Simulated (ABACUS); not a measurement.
# Single-point calculation at one volume of an equation of state, with input and output: Ni (part 2 of 2)

Ni (2 atoms in the cell); Kohn-Sham DFT of a periodic cell, PBE, PseudoDojo NC SR 0.4.1 PBE standard, spin-polarised (ABACUS 3.10.1); cutoff 1360.57 eV, 12×12×7 k-mesh, fermi-dirac of 0.05 eV, collinear spins. The structure derives from a Materials Project entry. It belongs to a series of runs on one base structure; here: volume scaled by 0.98. The settings are looser than a standard set-up, so the numbers are not reference values.

Geometry of the input (Å; fractional positions):
```
2.4316  0.0000  0.0000
-1.2158  2.1058  0.0000
0.0000  0.0000  4.0455
Ni 0.6667  0.3333  0.7500
Ni 0.3333  0.6667  0.2500
```

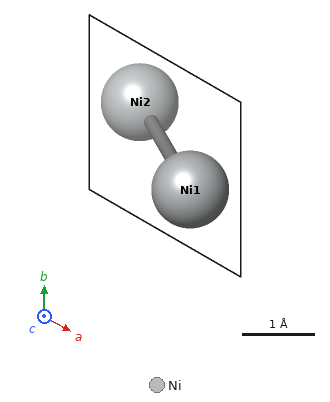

**Figure 1.** The input geometry (ball-and-stick view of the cell of the calculation, along the c axis; atoms are numbered from 1 in the order of the input).

### What the program printed, continued
```
----------------------------------------------------------
     Energy           Rydberg                 eV
----------------------------------------------------------
 E_KohnSham     -670.5481771269      -9123.2759924393
 E_Harris       -670.4778539672      -9122.3191967664
 E_Fermi        1.7943742762         24.4137145006
----------------------------------------------------------

 LCAO ALGORITHM --------------- ION=   1  ELEC=   6--------------------------------
          total magnetism (Bohr mag/cell) = 1.49397
       absolute magnetism (Bohr mag/cell) = 1.49405
                        nelec for spin up = 18.747
                      nelec for spin down = 17.253

 Density error is 0.000493183731872
----------------------------------------------------------
     Energy           Rydberg                 eV
----------------------------------------------------------
 E_KohnSham     -670.5481797830      -9123.2760285767
 E_Harris       -670.5177964972      -9122.8626427665
 E_Fermi        1.7951373175         24.4240962107
----------------------------------------------------------

 LCAO ALGORITHM --------------- ION=   1  ELEC=   7--------------------------------
          total magnetism (Bohr mag/cell) = 1.49467
       absolute magnetism (Bohr mag/cell) = 1.49477
                        nelec for spin up = 18.7473
                      nelec for spin down = 17.2527

 Density error is 0.00022035360709
----------------------------------------------------------
     Energy           Rydberg                 eV
----------------------------------------------------------
 E_KohnSham     -670.5481808759      -9123.2760434475
 E_Harris       -670.5404962393      -9123.1714886018
 E_Fermi        1.7956444324         24.4309958628
----------------------------------------------------------

 LCAO ALGORITHM --------------- ION=   1  ELEC=   8--------------------------------
          total magnetism (Bohr mag/cell) = 1.4951
       absolute magnetism (Bohr mag/cell) = 1.49519
                        nelec for spin up = 18.7475
                      nelec for spin down = 17.2525

 Density error is 2.71306721407e-05
----------------------------------------------------------
     Energy           Rydberg                 eV
----------------------------------------------------------
 E_KohnSham     -670.5481809345      -9123.2760442435
 E_Harris       -670.5480354156      -9123.2740643585
 E_Fermi        1.7958033505         24.4331580545
----------------------------------------------------------

 LCAO ALGORITHM --------------- ION=   1  ELEC=   9--------------------------------
          total magnetism (Bohr mag/cell) = 1.49499
       absolute magnetism (Bohr mag/cell) = 1.49508
                        nelec for spin up = 18.7475
                      nelec for spin down = 17.2525

 Density error is 7.85507123305e-06
----------------------------------------------------------
     Energy           Rydberg                 eV
----------------------------------------------------------
 E_KohnSham     -670.5481809380      -9123.2760442916
 E_Harris       -670.5482010588      -9123.2763180493
 E_Fermi        1.7958022335         24.4331428566
----------------------------------------------------------

 LCAO ALGORITHM --------------- ION=   1  ELEC=  10--------------------------------
          total magnetism (Bohr mag/cell) = 1.495
       absolute magnetism (Bohr mag/cell) = 1.49509
                        nelec for spin up = 18.7475
                      nelec for spin down = 17.2525

 Density error is 4.8882151374e-06
----------------------------------------------------------
     Energy           Rydberg                 eV
----------------------------------------------------------
 E_KohnSham     -670.5481809383      -9123.2760442953
 E_Harris       -670.5480902754      -9123.2748107644
 E_Fermi        1.7958005202         24.4331195456
----------------------------------------------------------

 LCAO ALGORITHM --------------- ION=   1  ELEC=  11--------------------------------
          total magnetism (Bohr mag/cell) = 1.495
       absolute magnetism (Bohr mag/cell) = 1.49509
                        nelec for spin up = 18.7475
                      nelec for spin down = 17.2525

 Density error is 1.73246342991e-06
----------------------------------------------------------
     Energy           Rydberg                 eV
----------------------------------------------------------
 E_KohnSham     -670.5481809384      -9123.2760442976
 E_Harris       -670.5481731320      -9123.2759380854
 E_Fermi        1.7958024543         24.4331458615
----------------------------------------------------------

 LCAO ALGORITHM --------------- ION=   1  ELEC=  12--------------------------------
          total magnetism (Bohr mag/cell) = 1.495
       absolute magnetism (Bohr mag/cell) = 1.49509
                        nelec for spin up = 18.7475
                      nelec for spin down = 17.2525

 Density error is 5.70487634636e-07
----------------------------------------------------------
     Energy           Rydberg                 eV
----------------------------------------------------------
 E_KohnSham     -670.5481809382      -9123.2760442944
 E_Harris       -670.5481801825      -9123.2760340130
 E_Fermi        1.7958028159         24.4331507809
----------------------------------------------------------

 LCAO ALGORITHM --------------- ION=   1  ELEC=  13--------------------------------
          total magnetism (Bohr mag/cell) = 1.495
       absolute magnetism (Bohr mag/cell) = 1.49509
                        nelec for spin up = 18.7475
                      nelec for spin down = 17.2525

 Density error is 1.36545355283e-07
----------------------------------------------------------
     Energy           Rydberg                 eV
----------------------------------------------------------
 E_KohnSham     -670.5481809382      -9123.2760442939
 E_Harris       -670.5481791038      -9123.2760193360
 E_Fermi        1.7958028285         24.4331509515
----------------------------------------------------------

 LCAO ALGORITHM --------------- ION=   1  ELEC=  14--------------------------------
          total magnetism (Bohr mag/cell) = 1.495
       absolute magnetism (Bohr mag/cell) = 1.49509
                        nelec for spin up = 18.7475
                      nelec for spin down = 17.2525

 Density error is 6.75032833491e-08
----------------------------------------------------------
     Energy           Rydberg                 eV
----------------------------------------------------------
 E_KohnSham     -670.5481809385      -9123.2760442980
 E_KS(sigma->0) -670.5470688444      -9123.2609134815
 E_Harris       -670.5481802425      -9123.2760348296
 E_band         -24.8241254321       -337.7495537428
 E_one_elec     -323.6389171362      -4403.3333676025
 E_Hartree      194.9702291028       2652.7060561631
 E_xc           -87.5556406260       -1191.2556045539
 E_Ewald        -454.3216280908      -6181.3628666718
 E_entropy(-TS) -0.0022241882        -0.0302616329
 E_descf        0.0000000000         0.0000000000
 E_exx          0.0000000000         0.0000000000
 E_Fermi        1.7958028547         24.4331513082
----------------------------------------------------------

 charge density convergence is achieved
 final etot is -9123.2760443 eV
 EFERMI = 24.433151308 eV

 STATE ENERGY(eV) AND OCCUPATIONS    NSPIN == 2
SPIN UP :
 1/76 kpoint (Cartesian) = 0.0000 0.0000 0.0000 (598 pws)
       1       -77.5703    0.000992063
       2       -77.5235    0.000992063
       3       -38.5095    0.000992063
       4       -38.2896    0.000992063
       5       -38.2896    0.000992063
       6       -38.2500    0.000992063
       7       -38.2500    0.000992063
       8       -38.2148    0.000992063
       9        10.5024    0.000992063
      10        16.9163    0.000992063
      11        21.3614    0.000992063
      12        21.5615    0.000992063
      13        21.5615    0.000992063
      14        21.8998    0.000992063
      15        21.8998    0.000992063
      16        22.5210    0.000992063
      17        22.5210    0.000992063
      18        23.6751    0.000992063
      19        23.6751    0.000992063
      20        28.4917    5.55630e-39

 2/76 kpoint (Cartesian) = -0.034271 0.019786 0.0000 (594 pws)
       1       -77.5667     0.00595238
       2       -77.5215     0.00595238
       3       -38.5033     0.00595238
       4       -38.3078     0.00595238
       5       -38.2948     0.00595238
       6       -38.2690     0.00595238
       7       -38.2531     0.00595238
       8       -38.2172     0.00595238
       9        10.7672     0.00595238
      10        17.1592     0.00595238
      11        21.2333     0.00595238
      12        21.6591     0.00595238
      13        21.7014     0.00595238
      14        21.8278     0.00595238
      15        22.0243     0.00595238
      16        22.3799     0.00595238
      17        22.4389     0.00595238
      18        23.3927     0.00595238
      19        23.7054     0.00595238
      20        28.5066    2.47126e-38

 3/76 kpoint (Cartesian) = -0.068542 0.039573 0.0000 (595 pws)
       1       -77.5568     0.00595238
       2       -77.5163     0.00595238
       3       -38.4851     0.00595238
       4       -38.3576     0.00595238
       5       -38.3204     0.00595238
       6       -38.3090     0.00595238
       7       -38.2617     0.00595238
       8       -38.2243     0.00595238
       9        11.5469     0.00595238
      10        17.8459     0.00595238
      11        20.9672     0.00595238
      12        21.5682     0.00595238
      13        21.8575     0.00595238
      14        21.9880     0.00595238
      15        22.0942     0.00595238
      16        22.2355     0.00595238
      17        22.3720     0.00595238
      18        22.8416     0.00595238
      19        23.7678     0.00595237
      20        28.6085    3.21988e-39

 4/76 kpoint (Cartesian) = -0.10281 0.059359 0.0000 (592 pws)
       1       -77.5429     0.00595238
       2       -77.5103     0.00595238
       3       -38.4574     0.00595238
       4       -38.4245     0.00595238
       5       -38.3885     0.00595238
       6       -38.3276     0.00595238
       7       -38.2738     0.00595238
       8       -38.2366     0.00595238
       9        12.7990     0.00595238
      10        18.7215     0.00595238
      11        20.8889     0.00595238
      12        20.9829     0.00595238
      13        21.3189     0.00595238
      14        21.9887     0.00595238
      15        22.4197     0.00595238
      16        22.4627     0.00595238
      17        22.6559     0.00595238
      18        22.8672     0.00595238
      19        23.8233     0.00595235
      20        29.0809    2.54111e-43

 5/76 kpoint (Cartesian) = -0.13708 0.079146 0.0000 (585 pws)
       1       -77.5288     0.00595238
       2       -77.5060     0.00595238
       3       -38.4896     0.00595238
       4       -38.4517     0.00595238
       5       -38.4242     0.00595238
       6       -38.3458     0.00595238
       7       -38.2862     0.00595238
       8       -38.2536     0.00595238
       9        14.4418     0.00595238
      10        19.0128     0.00595238
      11        20.1583     0.00595238
      12        21.0923     0.00595238
      13        21.6785     0.00595238
      14        21.7641     0.00595238
      15        22.1075     0.00595238
      16        23.1811     0.00595238
      17        23.2423     0.00595238
      18        23.3946     0.00595238
      19        23.8581     0.00595232
      20        30.6940    2.47552e-57

 6/76 kpoint (Cartesian) = -0.17136 0.098932 0.0000 (589 pws)
       1       -77.5194     0.00595238
       2       -77.5008     0.00595238
       3       -38.5406     0.00595238
       4       -38.4917     0.00595238
       5       -38.3932     0.00595238
       6       -38.3588     0.00595238
       7       -38.2954     0.00595238
       8       -38.2726     0.00595238
       9        16.2429     0.00595238
      10        18.7604     0.00595238
      11        19.6197     0.00595238
      12        21.2099     0.00595238
      13        21.6095     0.00595238
      14        21.8975     0.00595238
      15        22.2173     0.00595238
      16        23.6759     0.00595238
      17        23.8158     0.00595236
      18        23.8747     0.00595230
      19        24.2585     0.00577670
      20        31.1207    4.86724e-61

[... levels at 146 further k points ...]

-------------------------------------------------
 Total Magnetism (uB)
-------------------------------------------------
                        Ni1         0.7475011804
                        Ni2         0.7475011804
-------------------------------------------------

 correction force for each atom along direction 1 is 9.85193e-15
 correction force for each atom along direction 2 is 2.13067e-15
 correction force for each atom along direction 3 is -6.16581e-14
------------------------------------------------------------------------------------------
 TOTAL-FORCE (eV/Angstrom)
------------------------------------------------------------------------------------------
                       Ni1         0.0000000000         0.0000000000         0.0000000000
                       Ni2         0.0000000000         0.0000000000         0.0000000000
------------------------------------------------------------------------------------------

----------------------------------------------------------------
 TOTAL-STRESS (KBAR)
----------------------------------------------------------------
       551.6304831318        -0.0000000131         0.0000000000
        -0.0000000131       551.6304830923        -0.0000000000
        -0.0000000000         0.0000000000       497.0826489426
----------------------------------------------------------------
 TOTAL-PRESSURE: 533.447872 KBAR

 --------------------------------------------
 !FINAL_ETOT_IS -9123.2760442980215885 eV
 --------------------------------------------
```

### File mulliken.txt
```
 0
CALCULATE THE MULLIkEN ANALYSIS FOR EACH ATOM
 Total charge of spin 1:	18.75
 Total charge of spin 2:	17.25
 Total charge:	36
Decomposed Mulliken populations
0                             Zeta of Ni              Spin 1              Spin 2                 Sum                Diff
s                                      0              1.0021              1.0020              2.0041              0.0000
s                                      1              0.6242              0.6273              1.2515             -0.0032
SUM OVER M+Zeta                                       1.6262              1.6293              3.2556             -0.0031

pz                                     0              0.9998              0.9998              1.9997              0.0000
px                                     0              0.9998              0.9997              1.9995              0.0000
py                                     0              0.9999              0.9999              1.9998              0.0000
SUM OVER M                                            2.9995              2.9994              5.9989              0.0000
SUM OVER M+Zeta                                       2.9995              2.9994              5.9989              0.0000

dz^2                                   0              0.9363              0.7631              1.6994              0.1733
dxz                                    0              0.9469              0.8283              1.7752              0.1187
dyz                                    0              0.9696              0.8309              1.8005              0.1387
dx^2-y^2                               0              0.9360              0.7461              1.6821              0.1898
dxy                                    0              0.9592              0.8291              1.7883              0.1302
SUM OVER M                                            4.7481              3.9975              8.7455              0.7506
SUM OVER M+Zeta                                       4.7481              3.9975              8.7455              0.7506

SUM OVER M+Zeta+L                                     9.3738              8.6262             18.0000              0.7475

Total Charge on atom:                 Ni             18.0000
Total Magnetism on atom:              Ni              0.7475


1                             Zeta of Ni              Spin 1              Spin 2                 Sum                Diff
s                                      0              1.0021              1.0020              2.0041              0.0000
s                                      1              0.6242              0.6273              1.2515             -0.0032
SUM OVER M+Zeta                                       1.6262              1.6293              3.2556             -0.0031

pz                                     0              0.9998              0.9998              1.9997              0.0000
px                                     0              0.9998              0.9997              1.9995              0.0000
py                                     0              0.9999              0.9999              1.9998              0.0000
SUM OVER M                                            2.9995              2.9994              5.9989              0.0000
SUM OVER M+Zeta                                       2.9995              2.9994              5.9989              0.0000

dz^2                                   0              0.9363              0.7631              1.6994              0.1733
dxz                                    0              0.9469              0.8283              1.7752              0.1187
dyz                                    0              0.9696              0.8309              1.8005              0.1387
dx^2-y^2                               0              0.9360              0.7461              1.6821              0.1898
dxy                                    0              0.9592              0.8291              1.7883              0.1302
SUM OVER M                                            4.7481              3.9975              8.7455              0.7506
SUM OVER M+Zeta                                       4.7481              3.9975              8.7455              0.7506

SUM OVER M+Zeta+L                                     9.3738              8.6262             18.0000              0.7475

Total Charge on atom:                 Ni             18.0000
Total Magnetism on atom:              Ni              0.7475
```

### Key numbers

| quantity | value |
| --- | --- |
| outcome | converged |
| space group (tolerance 0.01 Å) | P6₃/mmc (194) |
| electrons treated | 36 |
| free energy | −9123.2760 eV |
| Fermi energy | 24.433 eV |
| gap on the k-point mesh | none (metallic) |
| net moment of the cell | 1.50 μB |
| integrated absolute moment | 1.50 μB |
| pressure | 53.34 GPa |
| largest force (length of the vector) | under 0.001 eV/Å |

Settings noted for this run: volume scaled by 0.98. The settings depart from the standard set-up of this series, which can bear on the numbers. Points of doubt noted for this run: home made orbitals.

Hardware used: 4 MPI ranks of AMD EPYC 7571. The host was shared with other jobs.
